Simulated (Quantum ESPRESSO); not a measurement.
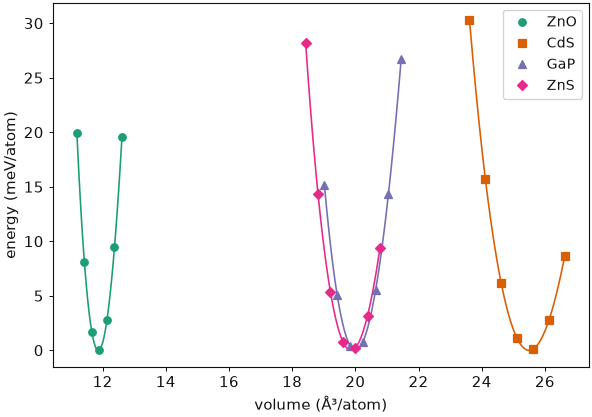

Caption: Energy against volume, with one curve for each compound, for CdS, GaP, ZnO and ZnS (all in space group P6_3mc (No. 186)).

Settings that differ: ZnO: density cutoff 4790 eV, wave cutoff 1200 eV, k mesh 5×5×3; CdS: density cutoff 3810 eV, wave cutoff 952 eV, k mesh 3×3×2; GaP: density cutoff 4790 eV, wave cutoff 1200 eV, k mesh 4×4×2; ZnS: density cutoff 3810 eV, wave cutoff 952 eV, k mesh 4×4×3.

The fitted equilibrium volumes, smallest first, are ZnO 11.864, ZnS 19.860, GaP 20.005, CdS 25.502 Å³/atom. The fitted bulk moduli, smallest first, are CdS 60.4, ZnS 76.6, GaP 92.2, ZnO 148.2 GPa.

How it was computed, with Quantum ESPRESSO 7.5: plane-wave DFT, no spin polarisation; energies at scaled volumes of the given cell, shape and fractions fixed, counted from the fit's minimum, third-order Birch-Murnaghan fit. Level: r2SCAN.

occupations Fermi–Dirac; smearing width 0.05 eV; potentials SG15 PBE 1.2.

Limits of the calculation: coarse k mesh; potentials made for another functional; the atomic fractions, and in a volume scan the shape, are frozen while scaling, which makes layered, chain and framework solids too stiff.

Input of one of the runs behind the figure:
```
&CONTROL
  calculation = 'scf'
  prefix = 'pwscf'
  outdir = './tmp'
  pseudo_dir = './pseudo'
  tstress = .true.
  disk_io = 'nowf'
/
&SYSTEM
  ibrav = 0
  nat = 4
  ntyp = 2
  ecutwfc = 88
  nbnd = 26
  input_dft = 'r2scan'
  occupations = 'smearing'
  smearing = 'fd'
  degauss = 0.00367493
  nosym = .true.
  nr1 = 48
  nr2 = 48
  nr3 = 96
/
&ELECTRONS
  conv_thr = 1d-08
  electron_maxstep = 120
  mixing_beta = 0.5
/
ATOMIC_SPECIES
Ga    69.7230 Ga_ONCV_PBE-1.2.upf
P     30.9738 P_ONCV_PBE-1.2.upf
CELL_PARAMETERS angstrom
   3.8417188846    0.0000000000    0.0000000000
  -1.9208594423    3.3270261483    0.0000000000
   0.0000000000    0.0000000000    6.3329327300
ATOMIC_POSITIONS crystal
Ga     0.3333333333    0.6666666667    0.0000544900
Ga     0.6666666667    0.3333333333    0.5000544900
P      0.3333333333    0.6666666667    0.3739455100
P      0.6666666667    0.3333333333    0.8739455100
K_POINTS automatic
4 4 2 0 0 0
```

Run as:
```bash
OMP_NUM_THREADS=1 mpirun -n 4 pw.x -nk 2 -in pw.in > pw.out
```

Run times: 4 timed runs behind this (r2SCAN equation of state; inputs of 4 atoms) took 2.5 to 16 min of wall time each, on 4 MPI ranks of Arm Neoverse V1 or Intel Xeon 6975P-C (Granite Rapids). The hosts were shared with other jobs, which can slow a run.
